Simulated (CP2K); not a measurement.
# BN: single-point calculation

System: BN (Fmm2, 2 atoms in the cell).
Method: with the settings of its input (CP2K 2026.2).

The structure derives from a Materials Project entry. Some settings of this run were made unusual or wrong on purpose. The geometry comes from this level: r2scan-rvv10.

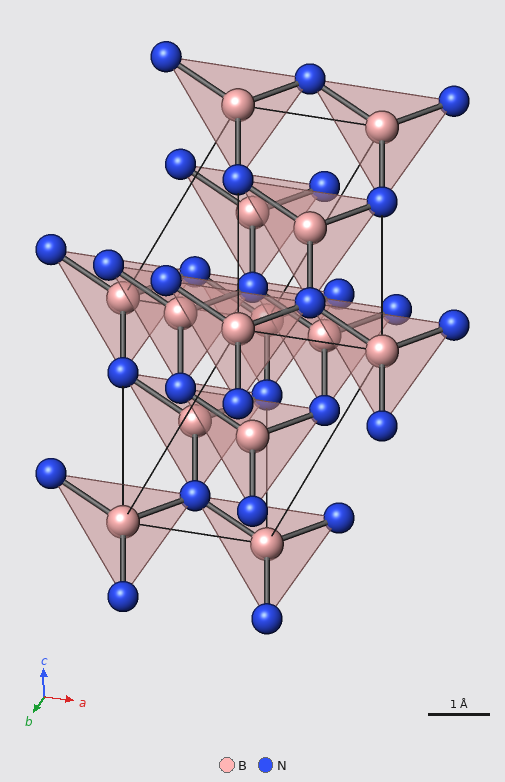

Fig. 1: The input geometry (polyhedral view of the cell 4 times as large as that of the calculation, set on its symmetry axes, seen at an oblique angle; polyhedra are completed across the faces of the cell).

The input:
```
&GLOBAL
 PROJECT run
 RUN_TYPE ENERGY_FORCE
 PRINT_LEVEL LOW
&END GLOBAL
&FORCE_EVAL
 METHOD QS
 STRESS_TENSOR ANALYTICAL
 &DFT
  BASIS_SET_FILE_NAME BASIS_MOLOPT
  POTENTIAL_FILE_NAME GTH_POTENTIALS
  &QS
   EXTRAPOLATION USE_GUESS
  &END QS
  &MGRID
   CUTOFF 500
   REL_CUTOFF 10
  &END MGRID
  &XC
   &XC_FUNCTIONAL PBE
   &END XC_FUNCTIONAL
  &END XC
  &KPOINTS
   SCHEME MONKHORST-PACK 5 5 5
   SYMMETRY F
   FULL_GRID F
  &END KPOINTS
  &SCF
   ADDED_MOS 8
   EPS_SCF 1e-6
   MAX_SCF 80
   &DIAGONALIZATION
   &END DIAGONALIZATION
   &MIXING
    METHOD BROYDEN_MIXING
    ALPHA 0.3
   &END MIXING
   &SMEAR
    METHOD FERMI_DIRAC
    ELECTRONIC_TEMPERATURE [K] 232
   &END SMEAR
   &PRINT
    &ITERATION_INFO
    &END ITERATION_INFO
   &END PRINT
  &END SCF
  &PRINT
   &BAND_STRUCTURE
    FILE_NAME bands.bs
    ADDED_MOS 6
    &KPOINT_SET
     UNITS B_VECTOR
     SPECIAL_POINT 0.00000000 0.00000000 0.00000000
     NPOINTS 0
    &END KPOINT_SET
    &KPOINT_SET
     UNITS B_VECTOR
     SPECIAL_POINT 0.50000000 0.00000000 0.50000000
     NPOINTS 0
    &END KPOINT_SET
    &KPOINT_SET
     UNITS B_VECTOR
     SPECIAL_POINT 1.00000000 0.50000000 0.50000000
     NPOINTS 0
    &END KPOINT_SET
    &KPOINT_SET
     UNITS B_VECTOR
     SPECIAL_POINT 0.50000000 0.50000000 0.00000000
     NPOINTS 0
    &END KPOINT_SET
    &KPOINT_SET
     UNITS B_VECTOR
     SPECIAL_POINT 0.00000000 0.36968026 0.36968026
     NPOINTS 0
    &END KPOINT_SET
    &KPOINT_SET
     UNITS B_VECTOR
     SPECIAL_POINT 1.00000000 0.63031974 0.63031974
     NPOINTS 0
    &END KPOINT_SET
    &KPOINT_SET
     UNITS B_VECTOR
     SPECIAL_POINT 0.50000000 0.29751802 0.79751802
     NPOINTS 0
    &END KPOINT_SET
    &KPOINT_SET
     UNITS B_VECTOR
     SPECIAL_POINT 0.50000000 0.70248198 0.20248198
     NPOINTS 0
    &END KPOINT_SET
    &KPOINT_SET
     UNITS B_VECTOR
     SPECIAL_POINT 0.50000000 0.50000000 0.50000000
     NPOINTS 0
    &END KPOINT_SET
    &KPOINT_SET
     UNITS B_VECTOR
     SPECIAL_POINT 0.50000000 0.36458300 -0.13541700
     NPOINTS 0
    &END KPOINT_SET
    &KPOINT_SET
     UNITS B_VECTOR
     SPECIAL_POINT 0.00000000 0.33271223 0.33271223
     NPOINTS 0
    &END KPOINT_SET
   &END BAND_STRUCTURE
  &END PRINT
 &END DFT
 &SUBSYS
  &CELL
   A 3.93988208 0.00000000 0.00000000
   B 1.18779287 2.19859247 0.00000000
   C 2.75208921 -0.77504816 2.05745211
  &END CELL
  &COORD
   SCALED
   B 0.00011384 0.00011384 0.99988616
   N 0.66658615 0.66658615 0.33341385
  &END COORD
  &KIND B
   BASIS_SET SZV-MOLOPT-SR-GTH
   POTENTIAL GTH-PBE
  &END KIND
  &KIND N
   BASIS_SET SZV-MOLOPT-SR-GTH
   POTENTIAL GTH-PBE
  &END KIND
 &END SUBSYS
 &PRINT
  &STRESS_TENSOR
  &END STRESS_TENSOR
  &FORCES
  &END FORCES
 &END PRINT
&END FORCE_EVAL
```

Machine: 2 threads of AMD EPYC (Zen 5), 32 GiB of memory available, shared host.

Launched with:
```bash
cp2k.psmp -i run.inp
```

What the program printed:
```
ga4j3g

 CP2K| version string:                                       CP2K version 2026.2
 CP2K|            td4 dftd4_v4_2 s_dftd3 mctc-lib tblite sirius libvori libbqb l
 CP2K|            libvdwxc hdf5 trexio greenx
 CP2K| Input file name                                                   run.inp

 GLOBAL| Force Environment number                                              1
 GLOBAL| Cholesky decomposition library                                ScaLAPACK
 GLOBAL| Direct generalized diagonalization requested                          F
 GLOBAL| Matrix multiplication library                                 ScaLAPACK

 GENERATE|  Preliminary Number of Bonds generated:                             0
 GENERATE|  Achieved consistency in connectivity generation.

 *******************************************************************************
 *******************************************************************************
 **                                                                           **
 **     #####                         ##              ##                      **
 **    ##   ##            ##          ##              ##                      **
 **   ##     ##                       ##            ######                    **
 **   ##     ##  ##   ##  ##   #####  ##  ##   ####   ##    #####    #####    **
 **   ##     ##  ##   ##  ##  ##      ## ##   ##      ##   ##   ##  ##   ##   **
 **   ##  ## ##  ##   ##  ##  ##      ####     ###    ##   ######   ######    **
 **    ##  ###   ##   ##  ##  ##      ## ##      ##   ##   ##       ##        **
 **     #######   #####   ##   #####  ##  ##  ####    ##    #####   ##        **
 **           ##                                                    ##        **
 **                                                                           **
 **                                                ... make the atoms dance   **
 **                                                                           **
 **                      J. Chem. Phys. 152, 194103 (2020)                    **
 **                                                                           **
 *******************************************************************************

 *** available. The full set of unoccupied MOs will be used. Use           ***
 *** 'ADDED_MOS -1' to always use all available MOs and to get rid of this ***
 *** warning.                                                              ***

 TOTAL NUMBERS AND MAXIMUM NUMBERS

  Total number of            - Atomic kinds:                                   2
                             - Atoms:                                          2
                             - Shell sets:                                     2
                             - Shells:                                         4
                             - Primitive Cartesian functions:                  9
                             - Cartesian basis functions:                      8
                             - Spherical basis functions:                      8

  Maximum angular momentum of- Orbital basis functions:                        1
                             - Local part of the GTH pseudopotential:          2
                             - Non-local part of the GTH pseudopotential:      0

 SCF PARAMETERS         Density guess:                                    ATOMIC
                        --------------------------------------------------------
                        max_scf:                                              80
                        max_scf_history:                                       0
                        max_diis:                                              4
                        --------------------------------------------------------
                        eps_scf:                                        1.00E-06
                        eps_scf_history:                                0.00E+00
                        eps_diis:                                       1.00E-01
                        eps_eigval:                                     1.00E-05
                        --------------------------------------------------------
                        level_shift [a.u.]:                             0.000000
                        added MOs                                         4    0
                        --------------------------------------------------------
                        Mixing method:                            BROYDEN_MIXING
                                                charge density mixing in g-space
                        --------------------------------------------------------
                        Smear method:                                FERMI_DIRAC
                        Electronic temperature [K]:                        232.0
                        Electronic temperature [a.u.]:                  7.35E-04
                        Accuracy threshold:                             1.00E-10
                        --------------------------------------------------------
                        No outer SCF

 Extrapolation method: initial_guess

 Number of electrons:                                                          8
 Number of occupied orbitals:                                                  4
 Number of molecular orbitals:                                                 8

 Number of orbital functions:                                                  8
 Number of independent orbital functions:                                      8

 SCF WAVEFUNCTION OPTIMIZATION

  ------------------------------------------------------------------------------
     1 NoMix/Diag. 0.30E+00    0.1     1.62222434       -12.7604764383 -1.28E+01
     2 Broy./Diag. 0.30E+00    0.2     0.07434117       -12.4524227484  3.08E-01
     3 Broy./Diag. 0.30E+00    0.2     0.04324682       -12.7380417659 -2.86E-01
     4 Broy./Diag. 0.30E+00    0.2     0.00638510       -12.8401836435 -1.02E-01
     5 Broy./Diag. 0.30E+00    0.2     0.00248212       -12.8309734890  9.21E-03
     6 Broy./Diag. 0.30E+00    0.2     0.00008379       -12.8392134051 -8.24E-03
     7 Broy./Diag. 0.30E+00    0.2     0.00002738       -12.8396793562 -4.66E-04
     8 Broy./Diag. 0.30E+00    0.2     0.00000574       -12.8396644641  1.49E-05
     9 Broy./Diag. 0.30E+00    0.2     0.00000112       -12.8396750538 -1.06E-05
    10 Broy./Diag. 0.30E+00    0.2     0.00000006       -12.8396730122  2.04E-06

  *** SCF run converged in    10 steps ***

  Electronic density on regular grids:         -7.9999985573        0.0000014427
  Core density on regular grids:                7.9999999992       -0.0000000008
  Total charge density on r-space grids:        0.0000014419
  Total charge density g-space grids:           0.0000014419

  Overlap energy of the core charge distribution:               0.00000116408314
  Self energy of the core charge distribution:                -30.91005782344042
  Core Hamiltonian energy:                                      9.71633190243729
  Hartree energy:                                              12.05599061526855
  Exchange-correlation energy:                                 -3.70193887055022
  Electronic entropic energy:                                  -0.00000000000000
  Fermi energy:                                                 0.26370829101372

  Total energy:                                               -12.83967301220166
  Total energy (extrapolated to T->0):                        -12.83967301220166

 KPOINTS| Band Structure Calculation
 KPOINTS| Number of k-point sets                                              11
 KPOINTS| Number of added MOs/bands                                            6
 KPOINTS| Number of k-points in set    1                                       1
 KPOINTS| In units of b-vector [2pi/Bohr]
 KPOINTS| Special point     1 not specifi     0.000000     0.000000     0.000000
 KPOINTS| Time for k-point line                                            0.002
 KPOINTS| Number of k-points in set    2                                       1
 KPOINTS| In units of b-vector [2pi/Bohr]
 KPOINTS| Special point     1 not specifi     0.500000     0.000000     0.500000
 KPOINTS| Time for k-point line                                            0.001
 KPOINTS| Number of k-points in set    3                                       1
 KPOINTS| In units of b-vector [2pi/Bohr]
 KPOINTS| Special point     1 not specifi     1.000000     0.500000     0.500000
 KPOINTS| Time for k-point line                                            0.001
 KPOINTS| Number of k-points in set    4                                       1
 KPOINTS| In units of b-vector [2pi/Bohr]
 KPOINTS| Special point     1 not specifi     0.500000     0.500000     0.000000
 KPOINTS| Time for k-point line                                            0.001
 KPOINTS| Number of k-points in set    5                                       1
 KPOINTS| In units of b-vector [2pi/Bohr]
 KPOINTS| Special point     1 not specifi     0.000000     0.369680     0.369680
 KPOINTS| Time for k-point line                                            0.001
 KPOINTS| Number of k-points in set    6                                       1
 KPOINTS| In units of b-vector [2pi/Bohr]
 KPOINTS| Special point     1 not specifi     1.000000     0.630320     0.630320
 KPOINTS| Time for k-point line                                            0.001
 KPOINTS| Number of k-points in set    7                                       1
 KPOINTS| In units of b-vector [2pi/Bohr]
 KPOINTS| Special point     1 not specifi     0.500000     0.297518     0.797518
 KPOINTS| Time for k-point line                                            0.001
 KPOINTS| Number of k-points in set    8                                       1
 KPOINTS| In units of b-vector [2pi/Bohr]
 KPOINTS| Special point     1 not specifi     0.500000     0.702482     0.202482
 KPOINTS| Time for k-point line                                            0.001
 KPOINTS| Number of k-points in set    9                                       1
 KPOINTS| In units of b-vector [2pi/Bohr]
 KPOINTS| Special point     1 not specifi     0.500000     0.500000     0.500000
 KPOINTS| Time for k-point line                                            0.001
 KPOINTS| Number of k-points in set   10                                       1
 KPOINTS| In units of b-vector [2pi/Bohr]
 KPOINTS| Special point     1 not specifi     0.500000     0.364583    -0.135417
 KPOINTS| Time for k-point line                                            0.001
 KPOINTS| Number of k-points in set   11                                       1
 KPOINTS| In units of b-vector [2pi/Bohr]
 KPOINTS| Special point     1 not specifi     0.000000     0.332712     0.332712
 KPOINTS| Time for k-point line                                            0.001

 ENERGY| Total FORCE_EVAL ( QS ) energy [hartree]            -12.839672121857536

 FORCES| Atomic forces [hartree/bohr]
 FORCES|   Atom     x               y               z               |f|
 FORCES|      1 -4.52087947E-04  3.40997769E-04 -2.84292950E-04   6.33628812E-04
 FORCES|      2 -2.49765011E-04  2.98391751E-03  1.55842858E-03   3.37562526E-03
 FORCES| Sum    -7.01852958E-04  3.32491528E-03  1.27413563E-03
 FORCES| Total atomic force                                       3.62919837E-03

 STRESS| Analytical stress tensor [bar]
 STRESS|                        x                   y                   z
 STRESS|      x        3.30514688594E+05   8.38380086773E+04   5.13988683714E+04
 STRESS|      y        8.38380086773E+04   2.70872542985E+05  -5.06823450891E+03
 STRESS|      z        5.13988683714E+04  -5.06823450891E+03   3.24401486570E+05
 STRESS| 1/3 Trace                                             3.08596239383E+05
 STRESS| Determinant                                           2.59948771237E+16

 STRESS| Eigenvectors and eigenvalues of the analytical stress tensor [bar]
 STRESS|                        1                   2                   3
 STRESS| Eigenvalues   2.01748815970E+05   3.15001718299E+05   4.09038183879E+05
 STRESS|      x          -0.600039705893     -0.203374131839      0.773686831897
 STRESS|      y           0.748473935643     -0.484118497067      0.453228472694
 STRESS|      z           0.282381159100      0.851039507483      0.442710557463
```

Outcome:

| quantity | value |
| --- | --- |
| outcome | converged |
| space group (tolerance 0.01 Å) | Fmm2 (42) |
| electrons treated | 8 |
| free energy | −349.3853 eV |
| band gap | 4.34 eV |
| pressure | 30.86 GPa |
| largest force (length of the vector) | 0.174 eV/Å |
| wall time | 3.2 s (CPU time 5.4 s) |
| peak memory | 0.25 GiB |

What went wrong:

Some settings of this run were drawn to be unusual or wrong. It converged; results that depend on the unusual settings are not reference values.
